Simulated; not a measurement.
**TiO₂: phonon calculation (part 1 of 2)**

System: TiO₂ (9 atoms in the cell).
Method: DFT, PBEsol, plane waves, PAW, no spin polarisation.

The structure derives from a Materials Project entry. The geometry comes from this level: PBEsol. Figures and captions count atoms from 1; the log counts them from 0 in places.

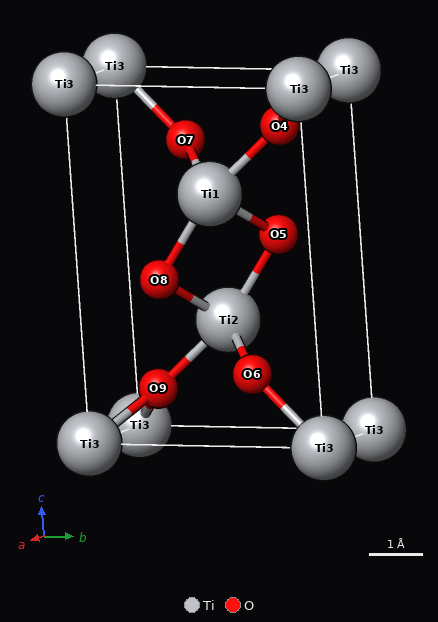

**Figure 1.** The structure (ball-and-stick view of the cell of the calculation, seen slightly off an axis; atoms are numbered from 1 in the order of the input). An atom can appear more than once, as a periodic image.

The input:
```yaml
crystal:
  lattice:
    - [2.9479592186, -6.39398e-05, 0.0001179428]
    - [0.0001048081, 4.7089299887, -0.0269916602]
    - [1.4736968556, 0.2019914292, 7.0551669729]
  atoms:
    - { symbol: Ti, position: [0.6620004689, 0.5145075649, 0.684041518] }
    - { symbol: Ti, position: [0.3453337641, 0.4862450305, 0.3173656948] }
    - { symbol: Ti, position: [0.0036173729, 0.000376358, 0.0007036229] }
    - { symbol: O, position: [0.567157855, 0.8125579292, 0.8736822849] }
    - { symbol: O, position: [0.2280151605, 0.7012124193, 0.5519748139] }
    - { symbol: O, position: [0.9054429894, 0.6965857115, 0.1971202748] }
    - { symbol: O, position: [0.1018589126, 0.3041669515, 0.8042871189] }
    - { symbol: O, position: [0.7792873666, 0.2995401992, 0.4494325623] }
    - { symbol: O, position: [0.4401370999, 0.1881948458, 0.1277250995] }
kpoints:
  mp_grid: { grid: [6, 4, 6] }
hamiltonian:
  xc: pbesol
scf:
  occupations: { method: fixed }
phonons:
  method: dfpt
  dielectric: true
  qpoints: [[0, 0, 0]]
  rigid_motions: translations
```

Machine: 4 threads of Intel Xeon @ 2.50GHz (Skylake/Cascade Lake), 32 GiB of memory available, shared host.

Launched with:
```bash
dft run input.yaml --threads 4 --pin off --max-ram 6451MiB --backend cpu --events-out ev --progress --plain --runs-dir out
```

What the program printed:
```
Warning: the atoms were moved onto the symmetric positions of the space group found under crystal.symmetry.tolerance 1.0e-5 (fractional; no operation is sought that the atoms, as they stand in a round, miss by more than twice it, and no atom is moved by as much as it), and the run uses the moved positions. Before a round's move an operation carried an atom to 1.36e-5 Å from where it should land, the largest such distance. Atom 0 (counting from 0) moved farthest, by 6.82e-6 Å; the longest move in fractions of the cell, of whichever atom, is 0.23 of the tolerance, in 1 round. To run the atoms as typed, lower crystal.symmetry.tolerance until the operations that they miss are no longer found, or set crystal.symmetry.detect: false (a key that needs symmetry detection or time reversal refuses this as the deck is read). The positions used, in the order of the run's atom list: position: [0.6619981311222222, 0.5145076016333334, 0.6840415771555556]; position: [0.3453360427222221, 0.48624506723333333, 0.31736575395555555]; position: [0.003617351572222219, 0.0003763344333333489, 0.0007036655555555644]; position: [0.5671581944222223, 0.8125578761333334, 0.8736822582555556]; position: [0.22801571192222211, 0.7012124444833333, 0.5519747913555556]; position: [0.9054426776722223, 0.6965857144333334, 0.19712024350555554]; position: [0.10185925562222219, 0.30416695443333336, 0.8042870876055556]; position: [0.7792868377222223, 0.2995402243833334, 0.4494325397555555]; position: [0.4401367871222222, 0.18819479273333334, 0.12772507285555557]; The lattice was moved too: crystal.lattice misses the space group found at crystal.symmetry.tolerance 1.0e-5 in a digit that the deck types, which is why this is a warning: making the lattice exact moves one of its numbers by a whole unit of that number's last typed decimal, or more. The operation that it misses by the most changes a squared length by the fraction 1.55e-6. The run uses the lattice that is a stretch of the typed one, with no rotation, onto the one that keeps every operation to a double's rounding (on a very oblique basis the stretch itself rounds by more); the deck's lattice vector that moved farthest moved by 2.50e-6 Å. To run the lattice as typed, set crystal.symmetry.tolerance under 1.55e-6, the least fraction by which an operation that the lattice misses changes a squared length (the same key also sets how far an atom may lie from its image, so lowering it can lose operations that the atoms keep only within it), or set crystal.symmetry.detect: false, as for the atoms. crystal.lattice made exact, in Å and degrees: [[2.9479592185477914, -6.443277532693873e-5, 0.00011897493907656943], [0.00010401119431905751, 4.708929988717484, -0.02699166023230135], [1.473699291923782, 0.20199118265888213, 7.0551674890682925]]. Pasted over the deck's crystal.lattice, beside positions in fractional coordinates, it runs the same cell (given as lengths and angles, that cell in the form's own orientation, a rigid turn of the misfit's size from the one run here, for which a checkpoint.post_process_only pass over this run's state can be refused: where this run relaxes nothing, give such a pass this deck's own crystal.lattice, as typed; behind a relaxation, as crystal.lattice, the state's own cell, identity.cell in its checkpoint.json), and a matrix so pasted ends this notice, except on a very skew basis of the lattice, where the rounding of the pasted numbers themselves can read as a misfit: the cell is then moved again, and that move is told again. The lattice as run is in this notice's lattice.as_run_ang field (Run.prep()["deck_notices"] in Python, the deck_notice line of an events file, deck_notices of dft run --dry-run=json, or deck_notices in record.json in the deck's checkpoint.write directory).
Warning: crystal.symmetry: narrowed to the stabiliser of the run's FFT grids — unitary ops 2 → 1. A phonons.method: dfpt run fills in the rows of the dynamical matrix that it does not solve by its symmetry operations, which is exact only for operations that map its FFT grids onto themselves: filled in by any other, the frequencies could depend on the order in which like atoms are typed, or, by more than the grids' own error, on where the crystal sits among the grids' points. Excluded: 1 operation. The run can therefore solve more perturbations, solve them on more k-points, or both, and cost more. What has been solved is averaged at the end over the group as it would stand without this narrowing, so modes that an excluded operation of that group ties stay degenerate at the zone centre, at a listed wavevector and on phonons.qmesh. The frequencies solved at two wavevectors that only an excluded operation relates can part slightly; on phonons.qmesh the dispersion is of the mean of their matrices. Only the identity is left: no response is filled in by a spatial operation; time reversal, which moves no point of a grid, still pairs q with -q. The dense grid has 20×32×50 points. For the translation: 1 operation, by (0.99929633, 0.00075267, 0.00140733) in fractions of the vectors along which the grid is laid, which is no whole number of grid spacings to 0.0001 of a spacing. Where that is a fraction whose denominator has no prime factor over 5 and divides a length that a grid can have (4096 at the most), another basis.ecutrho_ratio of 4 or more, another basis.ecutwfc, or accuracy: high, or medium where the input is at high, can give a grid that fits it (a half needs an even number of points, a quarter a multiple of four); the run can then solve fewer perturbations, or solve them on fewer k-points, but it stands on another grid, and a grid that fits is not thereby better converged. Where it is not, no grid fits. A small offset from such a fraction is changed by typing the atoms to more digits, or about another origin; another origin leaves a centring's translation as it is, and the part of a screw's or a glide's along its axis or plane. For the rotation: 1 operation (an operation can fail by both), which mix axes that have unlike numbers of points; another cutoff seldom mends that. The grid is laid along the cell's vectors as typed: typing the cell on vectors that the crystal's rotations map onto one another may mend it. phonons.method: fd is no sure way round: it reduces its displacements by the same operations, its group is not narrowed and it draws no notice of that. dft run --dry-run shows the grid and draws this notice; the count of symmetry operations that it prints for the crystal is that of the run's own SCF. More: phonons.method in the input reference, under Limitations
Engine: dft, x86_64-unknown-linux-gnu
Pseudopotentials: kind: paw
Pseudopotential: Ti, paw, valence charge 12, recommended cutoff 420 eV (normal), Ti.paw
Pseudopotential: O, paw, valence charge 6, recommended cutoff 420 eV (normal), O.paw
Functional definition: PBEsol
  exchange = pbesol_x
  correlation = pbesol_c
Crystal: 9 atoms, lattice volume = 97.953 Å³
Basis set: ecut = 420 eV, 1901 PW (Γ), exchange–correlation on 40×64×100 points (8 copies of the dense FFT grid, shifted against one another)
Bands: 45, of which v1, the nominal top of the filled ones, is band 36 counted from 1 (35 counted from 0)
Symmetry: 2 space group operations
k-points: 76 of 144 (irreducible under 1 space group operation, time reversal used)
Non-local potential: Ti, projectors of the file, l = 0: 3, l = 1: 2, l = 2: 3, l = 3: 1
Non-local potential: O, projectors of the file, l = 0: 2, l = 1: 2, l = 2: 1
PAW form: soft (Blöchl's): semilocal exchange-correlation on the pseudo side does not see the compensation charge
PAW frozen core: Ti, regenerated for the run's functional, and the local potential with it (the file was generated under x = pbe(κ = 0.804, μ = 0.2195149727645171), c = pbe(β = 0.06672455060314922))
PAW frozen core: O, regenerated for the run's functional, and the local potential with it (the file was generated under x = pbe(κ = 0.804, μ = 0.2195149727645171), c = pbe(β = 0.06672455060314922))
PAW one-centre angular grid: Ti, 590 points (default); XC on 64 Gauss nodes
PAW one-centre angular grid: O, 110 points (default); XC on 64 Gauss nodes
Initial density: superposition of atomic densities (neutral atoms: chi_scale 0, normalization atom), corrected by the library's trained network
Initial wavefunctions: pseudopotential atomic-orbital guess
Functional: x = pbesol(κ = 0.804, μ = 0.12345679012345678), c = pbesol(β = 0.046)
SCF iter   1: F=—  HF=-10799.232982 eV  |F-HF|=—  |Δ(HF+E_count)|=         —  Δρ=1.86e-2  dr2=2.94e-1  ethr=1.77e-3  ⟨swp⟩=3.9  Hψ=11770  notcnv=0  defer=438
preconditioner: auto → Resta (q_TF=auto, 2.592 Å⁻¹)  ε∞=8.7  [insulator: Δε(μ)=2.110 eV  Ē_g=9.396 eV  n_scr=30 (ndim 8)  ℏωp=26.0 eV  f_vac=0.075  ε∞_Penn≈8.7]
SCF iter   2: F=—  HF=-10799.185130 eV  |F-HF|=—  |Δ(HF+E_count)|=   4.79e-2  Δρ=8.88e-3  dr2=6.93e-2  ethr=4.08e-4  ⟨swp⟩=2.0  Hψ=5628  notcnv=0  defer=505
SCF iter   3: F=—  HF=-10799.172962 eV  |F-HF|=—  |Δ(HF+E_count)|=   1.22e-2  Δρ=2.61e-3  dr2=5.08e-3  ethr=9.62e-5  ⟨swp⟩=2.0  Hψ=4811  notcnv=0  defer=505
SCF iter   4: F=—  HF=-10799.172105 eV  |F-HF|=—  |Δ(HF+E_count)|=   8.57e-4  Δρ=6.10e-4  dr2=2.94e-4  ethr=7.06e-6  ⟨swp⟩=2.0  Hψ=5994  notcnv=0  defer=530
SCF iter   5: F=—  HF=-10799.172186 eV  |F-HF|=—  |Δ(HF+E_count)|=   8.10e-5  Δρ=3.46e-4  dr2=1.39e-4  ethr=4.09e-7  ⟨swp⟩=2.0  Hψ=4788  notcnv=0  defer=468
SCF iter   6: F=—  HF=-10799.172165 eV  |F-HF|=—  |Δ(HF+E_count)|=   2.08e-5  Δρ=9.53e-5  dr2=8.30e-6  ethr=1.93e-7  ⟨swp⟩=2.0  Hψ=4766  notcnv=0  defer=288
SCF iter   7: F=—  HF=-10799.172168 eV  |F-HF|=—  |Δ(HF+E_count)|=   2.74e-6  Δρ=5.14e-5  dr2=3.01e-6  ethr=1.15e-8  ⟨swp⟩=2.0  Hψ=5972  notcnv=0  defer=152
SCF iter   8: F=—  HF=-10799.172165 eV  |F-HF|=—  |Δ(HF+E_count)|=   3.12e-6  Δρ=1.97e-5  dr2=3.65e-7  ethr=4.17e-9  ⟨swp⟩=2.0  Hψ=4600  notcnv=0  defer=152
SCF iter   9: F=—  HF=-10799.172165 eV  |F-HF|=—  |Δ(HF+E_count)|=   1.05e-8  Δρ=7.02e-6  dr2=6.55e-8  ethr=5.07e-10  ⟨swp⟩=2.0  Hψ=5766  notcnv=0  defer=152
SCF iter  10: F=—  HF=-10799.172165 eV  |F-HF|=—  |Δ(HF+E_count)|=   2.00e-8  Δρ=6.80e-6  dr2=3.84e-8  ethr=9.09e-11  ⟨swp⟩=2.0  Hψ=4974  notcnv=0  defer=152
SCF iter  11: F=—  HF=-10799.172165 eV  |F-HF|=—  |Δ(HF+E_count)|=   3.90e-9  Δρ=3.38e-6  dr2=1.24e-8  ethr=5.33e-11  ⟨swp⟩=2.0  Hψ=5080  notcnv=0  defer=152
SCF iter  12: F=—  HF=-10799.172165 eV  |F-HF|=—  |Δ(HF+E_count)|=  6.91e-11  Δρ=1.05e-6  dr2=1.24e-9  ethr=1.72e-11  ⟨swp⟩=2.0  Hψ=4635  notcnv=0  defer=152
SCF iter  13: F=—  HF=-10799.172165 eV  |F-HF|=—  |Δ(HF+E_count)|=  7.60e-10  Δρ=3.19e-7  dr2=1.68e-10  ethr=1.72e-12  ⟨swp⟩=2.0  Hψ=4643  notcnv=0  defer=152
SCF iter  14: F=-10799.172165 eV  HF=-10799.172165 eV  |F-HF|=3.64e-12  |Δ(HF+E_count)|=  1.16e-10  Δρ=7.31e-8  dr2=1.07e-11  ethr=1.00e-12  ⟨swp⟩=12.3  Hψ=18268  notcnv=0
SCF 1 converged in 14 iterations: F = -10799.172165 eV  dr2 = 1.07e-11
  greatest PAW one-centre occupation: 0.999 electrons in one spin orbital (limit 2), on the Ti atom at site 2 (counted from 0), in its partial waves of l = 0
NSCF: frozen V_eff on 3 k-points
DFPT response loops at Γ: preconditioner auto → Resta (q_TF=auto, 2.592 Å⁻¹)  ε∞=5.1 (no band partly filled); β = 1.00, the filter's whole step (`scf.mixing.beta` (0.50) is not read by the response loops at its default; to damp them type it under 1.00, their step now; it binds the ground state too); Broyden in place of MSR1
── the response to a field inside a basis, on 8×6×6 k-points: an SCF that follows is theirs, and a resumed run solves both again ──
Bands: 37, of which v1, the nominal top of the filled ones, is band 36 counted from 1 (35 counted from 0)
k-points: 144 of 288 (irreducible under 1 space group operation, time reversal used)
Initial density: handed on by an earlier stage of this run
Initial wavefunctions: pseudopotential atomic-orbital guess (no wavefunctions were taken with the density)
Eigensolver: Dense (144 Hₖ)
```

The PBEsol phonon run behind this needed 6 min (wall time) on 4 threads of Intel Xeon Platinum 8175M (Skylake/Cascade Lake). The machine was shared with other jobs. The program was a development build.
